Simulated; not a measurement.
System: CdI2-type PtS₂, space group P-3m1, 3 atoms in the cell.

Space group P-3m1 (No. 164). a = 3.543 Å, b = 3.543 Å, c = 5.039 Å, α = 90.00°, β = 90.00°, γ = 120.00°
| atom | site | symmetry | x | y | z |
| --- | --- | --- | --- | --- | --- |
| Pt | 1a | -3m. | 0.0000 | 0.0000 | 0.0000 |
| S | 2d | 3m. | 0.6667 | 0.3333 | 0.7730 |

PBEsol, Pt d U = 4 eV, all-electron LAPW, no spin polarisation, no spin-orbit coupling, 9×9×5 k mesh in the self-consistent step, Fermi-Dirac smearing of 0.05 eV.

What does the calculation give for the electronic structure?

There is a gap; over the k points computed it is 0.89 eV. Within the window shown, the tallest peak of the filled states lies 5.4 eV under the valence-band top, at about 6.4 states per eV and cell.

The density of states comes from the program's own step for it, whose mesh and broadening can differ from those of the self-consistent step. U is the effective U less J, on atomic orbitals that reach past the spheres. An odd mesh through Γ misses points on the zone boundary, where band edges often lie. Forces of over 1 eV/Å show positions far from the minimum, so gaps and moduli don't describe the material at rest. Spin-orbit coupling is left out, which matters for Pt. The cell is at 7 GPa in this functional.

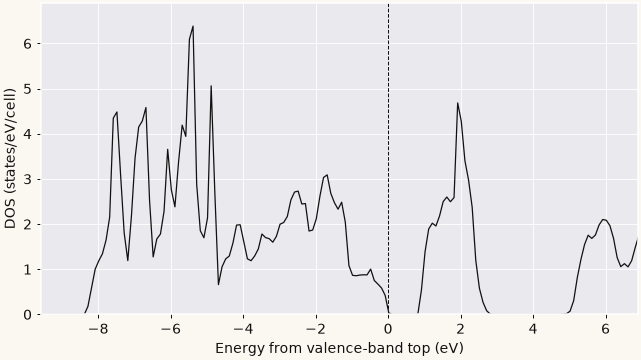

Density of states. Energies are counted from the top of the valence band.

Run time: the run behind this (3 atoms in its input) took 43 s of wall time on 2 threads of Intel Xeon at 2.5 GHz (Skylake/Cascade Lake). Launch command: `dft run input.yaml --threads 2 --pin off --max-ram 8192MiB --backend cpu --events-out ev --progress --plain --runs-dir out`. The host was shared, so the time is rough. The program was a development build.
